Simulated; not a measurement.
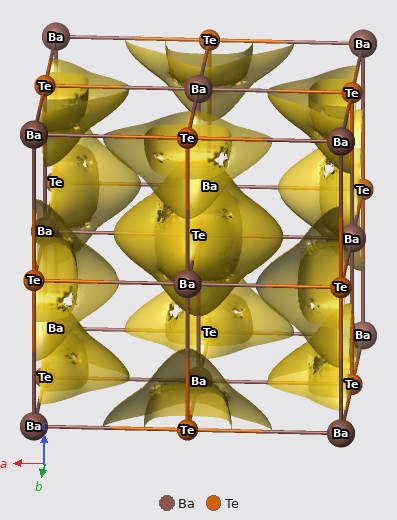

The picture shows: BaTe. Density of the crystal less the densities of its Ba sublattice and of the rest (Te), each computed alone with the atoms in place (the rest with spin, the Ba sublattice without): yellow surfaces at +0.02, none at −0.02 e/Å³, in the conventional cell seen at an oblique angle (the regions close to the nuclei are left out). Cores are masked to 1.0 Å (Ba) and 0.9 Å (Te).

Space group Fm-3m.

These are results of an electronic-structure code, DFT PBEsol, scalar-relativistic, plane waves, PAW, not measurements.

Core electrons are frozen (PAW), so the fields are smoothed inside the atomic spheres.

Question: How does charge move when the Ba sublattice is put in?

Answer: Over the whole cell, outside the masked cores, the largest gain, 0.04 e/Å³, lies 1.3 Å from a tellurium nucleus, and the largest loss, 0.019 e/Å³, lies 2.9 Å from a barium nucleus and 2.9 Å from a tellurium one.
About 0.4 e is rearranged for each Ba atom.
By Bader's partition Ba carries +1.30 e, so it gives electrons to the rest.

Question: How much energy binds the Ba sublattice to the rest, with both frozen?

Answer: E(crystal) − E(Ba sublattice) − E(rest) is −6.0 eV for each Ba atom (negative: bound). The references are the frozen sublattices, not the elements, so this isn't a formation energy. A moment in a sublattice run without spin would make it less negative.

Run times: 17 s (whole crystal), 16 s (the rest) and 6.1 s (sublattice Ba), on 1 thread of Arm Neoverse N1, with other jobs on the host.
